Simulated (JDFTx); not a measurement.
**Band-structure run, with input and output: CrCuO2**

CrCuO2 (R-3m, 4 atoms in the cell), computed with Kohn-Sham DFT of a periodic cell, PBEsol, PseudoDojo-SR-PBEsol-0.4.1-standard, spin-polarised (JDFTx 1.7.0 (patched build)).

The structure derives from an entry of the Crystallography Open Database.

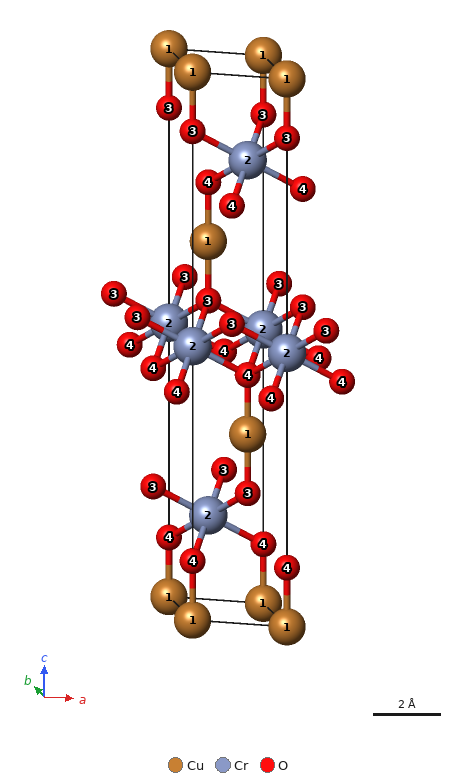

Figure 1. The structure (ball-and-stick view of the cell 3 times as large as that of the calculation, set on its symmetry axes, seen slightly off an axis; bonded neighbours outside the cell are drawn too; atoms are numbered from 1 in the order of the input). An atom can appear more than once, as a periodic image. Near neighbours in the periodic cell (some may lie outside the picture): Cu has 2 O at 1.85 Å; Cr has 6 O at 1.99 Å; O has 3 Cr at 1.99 Å and 1 Cu at 1.85 Å.

The input
```
lattice \
    2.8094558295    -2.8094558295     0.0000000000 \
    1.6220400794     1.6220400794    -3.2440801588 \
   10.7714389104    10.7714389104    10.7714389104
coords-type Cartesian
ion Cu     0.0000000000     0.0000000000     0.0000000000 1
ion Cr     0.0000000000     0.0000000000    16.1571583656 1
ion O      0.0000000000     0.0000000000    28.8269556695 1
ion O      0.0000000000     0.0000000000     3.4873610616 1

ion-species pseudo/Cu.upf
ion-species pseudo/Cr.upf
ion-species pseudo/O.upf
elec-cutoff 47 376
elec-ex-corr gga-PBEsol
elec-smearing Fermi 0.0018374661
elec-n-bands 32
spintype z-spin
initial-magnetic-moments Cu 0.6 Cr 3
elec-initial-magnetization 3 yes
electronic-minimize nIterations 30 energyDiffThreshold 1e-06
davidson-band-ratio 1.3
forces-output-coords Cartesian
include path.kpoints
symmetries none
fix-electron-density run.$VAR

dump-name bands.$VAR
dump End Ecomponents EigStats BandEigs Kpoints Forces
```

File path.kpoints
```
kpoint +0.0000000000 +0.0000000000 +0.0000000000 0.020000000000
kpoint +0.0714285714 +0.0000000000 +0.0000000000 0.020000000000
kpoint +0.1428571429 +0.0000000000 +0.0000000000 0.020000000000
kpoint +0.2142857143 +0.0000000000 +0.0000000000 0.020000000000
kpoint +0.2857142857 +0.0000000000 +0.0000000000 0.020000000000
kpoint +0.3571428571 +0.0000000000 +0.0000000000 0.020000000000
kpoint +0.4285714286 +0.0000000000 +0.0000000000 0.020000000000
kpoint +0.5000000000 +0.0000000000 +0.0000000000 0.020000000000
kpoint +0.5000000000 +0.0454460807 -0.0454460807 0.020000000000
kpoint +0.5000000000 +0.0908921613 -0.0908921613 0.020000000000
kpoint +0.5000000000 +0.1363382420 -0.1363382420 0.020000000000
kpoint +0.5000000000 +0.1817843226 -0.1817843226 0.020000000000
kpoint +0.8182156774 +0.5000000000 +0.1817843226 0.020000000000
kpoint +0.7784387177 +0.5000000000 +0.2215612823 0.020000000000
kpoint +0.7386617580 +0.5000000000 +0.2613382420 0.020000000000
kpoint +0.6988847984 +0.5000000000 +0.3011152016 0.020000000000
kpoint +0.6591078387 +0.5000000000 +0.3408921613 0.020000000000
kpoint +0.6193308790 +0.5000000000 +0.3806691210 0.020000000000
kpoint +0.5795539193 +0.5000000000 +0.4204460807 0.020000000000
kpoint +0.5397769597 +0.5000000000 +0.4602230403 0.020000000000
kpoint +0.5000000000 +0.5000000000 +0.5000000000 0.020000000000
kpoint +0.3333333333 +0.3333333333 +0.3333333333 0.020000000000
kpoint +0.1666666667 +0.1666666667 +0.1666666667 0.020000000000
kpoint +0.0000000000 +0.0000000000 +0.0000000000 0.020000000000
kpoint +0.0378769068 +0.0000000000 -0.0378769068 0.020000000000
kpoint +0.0757538136 +0.0000000000 -0.0757538136 0.020000000000
kpoint +0.1136307204 +0.0000000000 -0.1136307204 0.020000000000
kpoint +0.1515076273 +0.0000000000 -0.1515076273 0.020000000000
kpoint +0.1893845341 +0.0000000000 -0.1893845341 0.020000000000
kpoint +0.2272614409 +0.0000000000 -0.2272614409 0.020000000000
kpoint +0.2651383477 +0.0000000000 -0.2651383477 0.020000000000
kpoint +0.3030152545 +0.0000000000 -0.3030152545 0.020000000000
kpoint +0.3408921613 +0.0000000000 -0.3408921613 0.020000000000
kpoint +0.6591078387 +0.3408921613 +0.0000000000 0.020000000000
kpoint +0.6193308790 +0.3806691210 +0.0000000000 0.020000000000
kpoint +0.5795539193 +0.4204460807 +0.0000000000 0.020000000000
kpoint +0.5397769597 +0.4602230403 +0.0000000000 0.020000000000
kpoint +0.5000000000 +0.5000000000 +0.0000000000 0.020000000000
kpoint +0.6591078387 +0.6591078387 +0.1817843226 0.020000000000
kpoint +0.6392193588 +0.6392193588 +0.2215612823 0.020000000000
kpoint +0.6193308790 +0.6193308790 +0.2613382420 0.020000000000
kpoint +0.5994423992 +0.5994423992 +0.3011152016 0.020000000000
kpoint +0.5795539193 +0.5795539193 +0.3408921613 0.020000000000
kpoint +0.5596654395 +0.5596654395 +0.3806691210 0.020000000000
kpoint +0.5397769597 +0.5397769597 +0.4204460807 0.020000000000
kpoint +0.5198884798 +0.5198884798 +0.4602230403 0.020000000000
kpoint +0.5000000000 +0.5000000000 +0.5000000000 0.020000000000
kpoint +0.5000000000 +0.0000000000 +0.0000000000 0.020000000000
kpoint +0.6591078387 +0.1704460807 +0.1704460807 0.020000000000
kpoint +0.8182156774 +0.3408921613 +0.3408921613 0.020000000000
```

Hardware: 2 threads of Intel Xeon (Granite Rapids), 32 GiB of memory available, shared host.

Launch command:
```bash
jdftx -c 2 -i bands.in -o bands.out
```

What the program printed
```
*************** JDFTx 1.7.0 (patched build) ***************

Input parsed successfully to the following command list (including defaults):
[... the input with its defaults ...]

---------- Initializing the Grid ----------
R =
[      2.80946     -2.80946            0  ]
[      1.62204      1.62204     -3.24408  ]
[      10.7714      10.7714      10.7714  ]
unit cell volume = 294.516
G =
[    1.11822   0.645605    0.19444  ]
[   -1.11822   0.645605    0.19444  ]
[ -3.40412e-17   -1.29121    0.19444  ]
Minimum fftbox size, Smin = [  100  100  100  ]
Chosen fftbox size, S = [  100  100  100  ]

---------- Initializing tighter grid for wavefunction operations ----------
R =
[      2.80946     -2.80946            0  ]
[      1.62204      1.62204     -3.24408  ]
[      10.7714      10.7714      10.7714  ]
unit cell volume = 294.516
G =
[    1.11822   0.645605    0.19444  ]
[   -1.11822   0.645605    0.19444  ]
[ -3.40412e-17   -1.29121    0.19444  ]
Minimum fftbox size, Smin = [  72  72  72  ]
Chosen fftbox size, S = [  72  72  72  ]

---------- Exchange Correlation functional ----------
Initalized PBEsol GGA exchange.
Initalized PBEsol GGA correlation.

---------- Setting up pseudopotentials ----------
Width of ionic core gaussian charges (only for fluid interactions / plotting) set to 0

Reading pseudopotential file 'pseudo/Cu.upf':
  'Cu' pseudopotential, 'PBESOL' functional
  Generated using ONCVPSP code by D. R. Hamann
  19 valence electrons, 4 orbitals, 6 projectors, 1001 radial grid points, with lMax = 2
    3S    l: 0   occupation:  2.0   eigenvalue: -4.204292
    3P    l: 1   occupation:  6.0   eigenvalue: -2.645923
    3D    l: 2   occupation: 10.0   eigenvalue: -0.185942
    4S    l: 0   occupation:  1.0   eigenvalue: -0.169360
  Core radius for overlap checks: 1.70 bohrs.

Reading pseudopotential file 'pseudo/Cr.upf':
  'Cr' pseudopotential, 'PBESOL' functional
  Generated using ONCVPSP code by D. R. Hamann
  14 valence electrons, 4 orbitals, 6 projectors, 1001 radial grid points, with lMax = 2
    3S    l: 0   occupation:  2.0   eigenvalue: -2.711048
    3P    l: 1   occupation:  6.0   eigenvalue: -1.666113
    3D    l: 2   occupation:  5.0   eigenvalue: -0.107633
    4S    l: 0   occupation:  1.0   eigenvalue: -0.147586
  Core radius for overlap checks: 1.64 bohrs.

Reading pseudopotential file 'pseudo/O.upf':
  'O' pseudopotential, 'PBESOL' functional
  Generated using ONCVPSP code by D. R. Hamann
  6 valence electrons, 2 orbitals, 5 projectors, 936 radial grid points, with lMax = 2
    2S    l: 0   occupation:  2.0   eigenvalue: -0.874950
    2P    l: 1   occupation:  4.0   eigenvalue: -0.329796
  Core radius for overlap checks: 1.39 bohrs.

Initialized 3 species with 4 total atoms.

Folded 50 k-points by 1x1x1 to 50 k-points.

---------- Setting up k-points, bands, fillings ----------
No reducable k-points.
Computing the number of bands and number of electrons
Calculating initial fillings.
nElectrons:  45.000000   nBands: 32   nStates: 100

----- Setting up reduced wavefunction bases (one per k-point) -----
average nbasis = 4530.040 , ideal nbasis = 4532.622

---------- Setting up ewald sum ----------
Optimum gaussian width for ewald sums = 2.329632 bohr.
Real space sum over 2197 unit cells with max indices [  6  6  6  ]
Reciprocal space sum over 6859 terms with max indices [  9  9  9  ]

---------- Allocating electronic variables ----------
Reading n_up from file 'run.n_up' ... done
Reading n_dn from file 'run.n_dn' ... done
Initializing wave functions:  linear combination of atomic orbitals
Note: number of bands (32) exceeds available atomic orbitals (28)

----------- Band structure minimization -------------
Minimization will be done independently for each quantum number.

---- Minimization of quantum number:     0  [ +0.0000000 +0.0000000 +0.0000000 ]  0.020000000  spin +1 ----
BandDavidson: Iter:   0  Eband: -0.102637555368672
BandDavidson: Iter:   1  Eband: -0.111725281559010  dEband: -9.087726e-03
BandDavidson: Iter:   2  Eband: -0.114025489651331  dEband: -2.300208e-03
BandDavidson: Iter:   3  Eband: -0.114758921322496  dEband: -7.334317e-04
[... 1263 lines of inner loops ...]
BandDavidson: Iter:   6  Eband: -0.100499260863884  dEband: -5.144509e-06
BandDavidson: Iter:   7  Eband: -0.100500225445862  dEband: -9.645820e-07
BandDavidson: Converged (dEband<1.000000e-06)
	FillingsUpdate:  mu: +0.456903798  nElectrons: 45.000000  magneticMoment: [ Abs: 3.09516  Tot: +3.00000 ]

Dumping 'bands.eigStats' ...
	eMin: -3.666177 at state 22 ( [ +0.166667 +0.166667 +0.166667 ] spin 1 )
	HOMO: +0.440989 at state 11 ( [ +0.500000 +0.181784 -0.181784 ] spin 1 )
	mu  : +0.456904
	LUMO: +0.481267 at state 57 ( [ +0.500000 +0.000000 +0.000000 ] spin -1 )
	eMax: +1.083155 at state 73 ( [ +0.000000 +0.000000 +0.000000 ] spin -1 )
	HOMO-LUMO gap: +0.040278
	Optical gap  : +0.053413 at state 41 ( [ -0.400558 -0.400558 +0.301115 ] spin 1 )
Done!
```

Summary

| quantity | value |
| --- | --- |
| outcome | converged |
| space group (tolerance 0.01 Å) | R-3m (166) |
| electrons treated | 45 |
| gap on the band path | 1.10 eV |
| wall time | 1.9 min (CPU time 3.5 min) |
| peak memory | 0.51 GiB |

Points of doubt noted for this run: coarse mesh. The k-point mesh is coarse for a cell of this size, so the results may not be converged.
